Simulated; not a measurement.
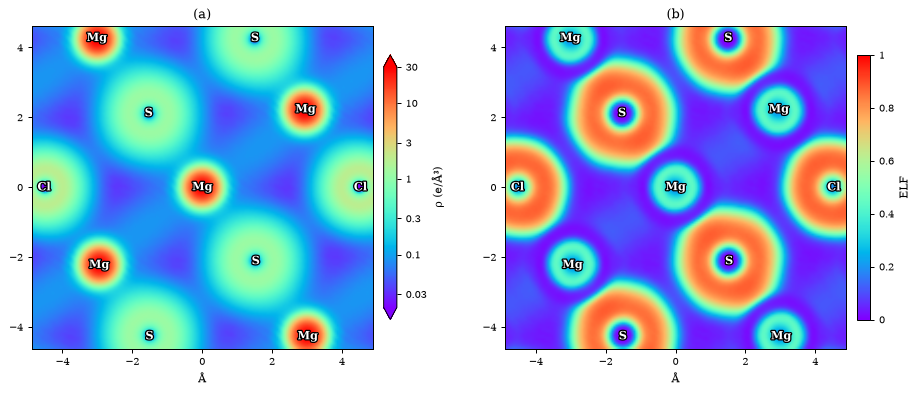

Figure 1: Mg16S15Cl (cell charge +1, with a compensating background) (cell with a defect). (a) valence pseudo-density; (b) electron localisation function on the (101̄) plane of the calculation cell.

The calculation used DFT PBE, scalar-relativistic, plane waves, PAW.

In a PAW calculation such maps are meaningful between the atoms, not at the nuclei.

```
Mg Cl S
1.0
     5.22976   -5.22976   -5.22976
    -5.22976   -5.22976    5.22976
    -5.22976    5.22976   -5.22976
Mg Cl S
16 1 15
Direct
  0.25000 0.23919 0.48919
  0.25000 0.50000 0.25000
  0.25000 0.76081 0.01081
  0.98919 0.23919 0.75000
  0.25000 0.00000 0.75000
  0.98919 0.50000 0.48919
  0.00000 0.75000 0.25000
  0.75000 0.25000 0.00000
  0.00000 0.00000 0.00000
  0.75000 0.50000 0.75000
  0.75000 0.75000 0.50000
  0.50000 0.25000 0.25000
  0.75000 0.00000 0.25000
  0.51081 0.50000 0.01081
  0.51081 0.76081 0.75000
  0.50000 0.00000 0.50000
  0.25000 0.50000 0.75000
  0.25000 0.74814 0.50186
  0.25000 0.00000 0.25000
  0.00186 0.50000 0.99814
  0.25000 0.25186 0.99814
  0.00186 0.74814 0.75000
  0.00186 0.00373 0.50186
  0.75000 0.50000 0.25000
  0.00186 0.25186 0.25373
  0.74627 0.74814 0.99814
  0.75000 0.00000 0.75000
  0.49814 0.50000 0.50186
  0.75373 0.25186 0.50186
  0.49814 0.74814 0.24627
  0.49814 0.99627 0.99814
  0.49814 0.25186 0.75000
```

Q: Read the bonding off the picture.

A:
- Atoms in the plane: Mg, Cl and S.
- Mg–S (2.50 Å): ρ is about 0.32 e/Å³ halfway; the ELF peaks at about 0.90 in the valence shell of S, 0.9 Å from its nucleus, and falls to about 0.05 next to Mg; an ionic contact with no shared pair.
- Mg–Cl (2.73 Å): ρ is about 0.18 e/Å³ halfway, with its minimum of 0.1 e/Å³ about 1.1 Å from Mg; the ELF peaks at about 0.90 in the valence shell of Cl, 0.8 Å from its nucleus, and falls to about 0 next to Mg; an ionic contact with no shared pair.
- Mg–S (2.62 Å): the density is about 0.26 e/Å³ at the midpoint; the ELF peaks at about 0.90 in the valence shell of S, 0.9 Å from its nucleus, and falls to about 0.05 next to Mg (a largely ionic contact).
- Between the atoms the lowest density in this plane is 0.03 e/Å³.

Timing: the PBE relaxation behind this (32 atoms in its input) took 8.7 s on 4 threads of Intel Xeon Platinum 8488C (Sapphire Rapids), with a peak memory of 1.3 GiB. Command: `dft run input.yaml --threads 4 --pin off --max-ram 6144MiB --backend cpu --events-out ev --progress --plain --runs-dir out`. The host was shared with other jobs. The program was a development build.
